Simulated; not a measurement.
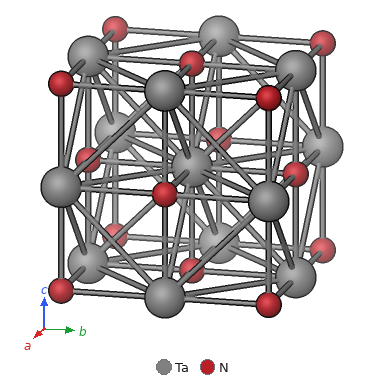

System: TaN, space group Fm-3m (No. 225). The picture shows the conventional cell.

Structure:
```
CELL_PARAMETERS angstrom
0.00000 2.21132 2.21132
2.21132 0.00000 2.21132
2.21132 2.21132 0.00000
ATOMIC_POSITIONS crystal
Ta 0.50000 0.50000 0.50000
N 0.00000 0.00000 0.00000
```

Calculation: plane-wave DFT, no spin polarisation; energies at scaled volumes of the given cell, shape and fractions fixed, counted from the fit's minimum, third-order Birch-Murnaghan fit. Level: BLYP with D3(BJ).

k mesh 10×10×10; occupations Fermi–Dirac; smearing width 0.05 eV; potentials built-in PAW; wave cutoff 420 eV; density cutoff 1680 eV.

Describe the result: the energy and pressure against volume. The volume takes the values 10.16, 10.38, 10.60, 10.81, 11.03, 11.25, 11.46 Å³/atom.

A third-order Birch–Murnaghan fit gives V0 = 10.59 Å³/atom, B0 = 340 GPa and B′ = 4.5. The energy is 19.76 meV/atom at volume 10.16 Å³/atom and 65.54 meV/atom at 11.46 Å³/atom; the lowest computed point is at volume 10.60 Å³/atom (0.01 meV/atom), in a single well. The pressure falls from 15.36 GPa at volume 10.16 Å³/atom to −22.47 GPa at 11.46 Å³/atom, and changes sign near 10.59 Å³/atom.

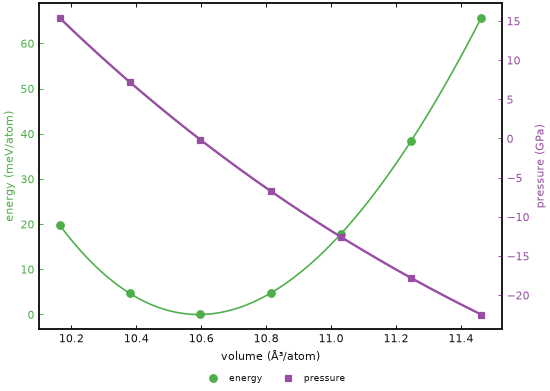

Caveats: the functional was run on potentials made for another functional.

Run time: the BLYP+D3(BJ) equation of state behind this (2 atoms in its input) took 5.5 s on 2 threads of Arm Neoverse V2. The host was shared, so the time is rough. The program was a development build.
